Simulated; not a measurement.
Read the following structure.

```
Al Ga N
1.0
     3.03977    0.00000    0.00000
     0.00000    3.03977    0.00000
     0.00000    0.00000    4.26665
Al Ga N
1 1 2
Direct
  0.50000 0.50000 0.50000
  0.00000 0.00000 0.00000
  0.50000 0.00000 0.73802
  0.00000 0.50000 0.26198
```

**Before looking at a picture, describe the arrangement of atoms.**

Chemical formula AlGaN2. It belongs to space group P-4m2 (No. 115) and has a primitive tetragonal lattice. Content of the cell: 1 Al, 1 Ga, 2 N (Z = 1). Al is coordinated by four N in a tetrahedral arrangement at 1.83 Å. Ga bonds to four N in a tetrahedral arrangement at 1.89 Å. N is surrounded by two Al and two Ga in a tetrahedral arrangement (1.83 Å to Al, 1.89 Å to Ga). The bonds build a three-dimensional framework.

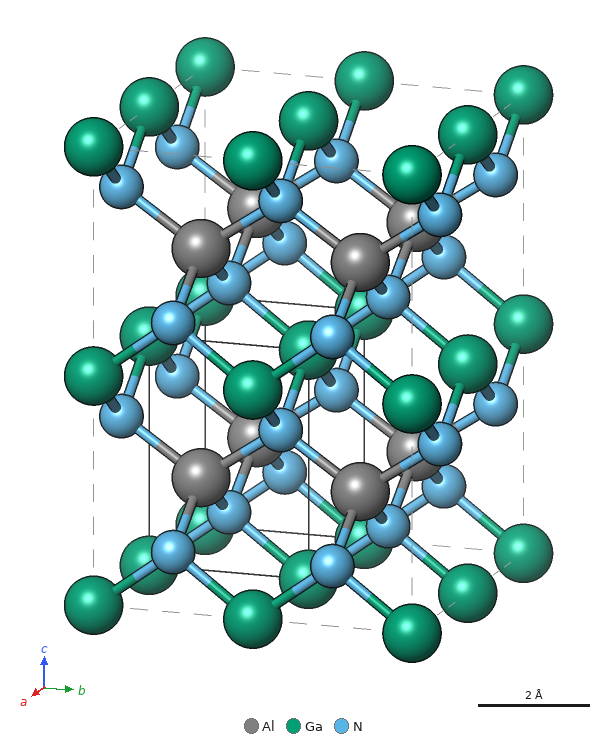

Ball-and-stick representation of a periodic structure, projected slightly off an axis. One conventional unit cell is drawn solid; the view covers 2×2×2 cells.

The structure comes from a structure listed in the Materials Project. It was relaxed at fixed volume with the program, DFT PBE, scalar-relativistic, plane waves, PAW.

At this level of theory the cell isn't at rest (compressed, at 30 GPa), so its distances can differ from those at equilibrium, the more so the softer the solid.

Cost: the PBE fixed-volume relaxation behind this (4 atoms in its input) took 16 s of wall time on one thread of Arm Neoverse V2. Launch command: `dft run input.yaml --threads 1 --pin off --max-ram 2560MiB --backend cpu --events-out ev --progress --plain --runs-dir out`. The host was shared, and the program was a development build.
